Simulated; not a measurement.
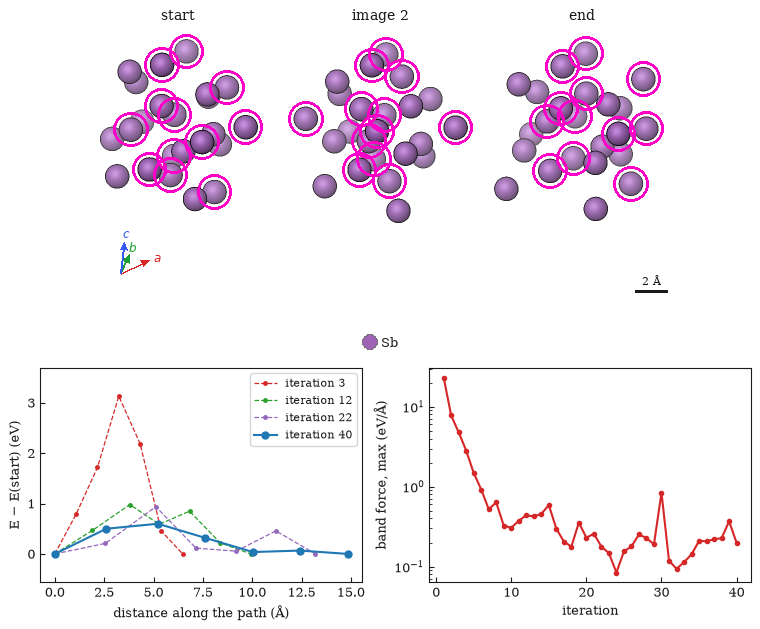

A search for the minimum-energy path of a defect cell of composition Sb with a Sb vacancy (7 atoms in the cell) by the nudged elastic band. Images are numbered from 0 (start) to 6 (end). The plot follows the band through its iterations. A spheres-only model of the atoms within 5.6 Å of the middle of the path, seen from a free direction. The atoms that move most are ringed.

All numbers below come from an electronic-structure code, DFT, PAW plane waves, PBE. Settings: plane-wave cutoff 420 eV; k-point mesh 3 × 3 × 3; Gaussian smearing 0.1 eV; 5 movable images; climbing image; force threshold 0.05 eV/Å; iteration limit 40.

> Judge this run.

The result isn't final. The band hadn't converged when the run stopped after 40 iterations. The largest component of the band force went from 23 to 0.2 eV/Å. The barrier read from it is provisional: over the last two iterations the highest image moved from 0.63 eV to 0.60 eV. The first iteration put the highest image at 13.01 eV. The two ends have the same energy, and the highest point, image 2, lies 0.60 eV above the start. The profile has 2 maxima (images 2, 5) with a dip at image 4 (+0.04 eV), which on an unconverged band is provisional.

Limits of the set-up: the periodic images lie only 6.6 Å apart, so the values are limited by the cell's size.

The run behind this (7 atoms in its input) lasted 35 min of wall time on 4 threads of Arm Neoverse N1, with a peak memory of 1.5 GiB. The command was `dft run input.yaml --threads 4 --pin off --max-ram 8192MiB --backend cpu --events-out ev --progress --plain --runs-dir out`. The host was shared with other jobs. The program was a development build.
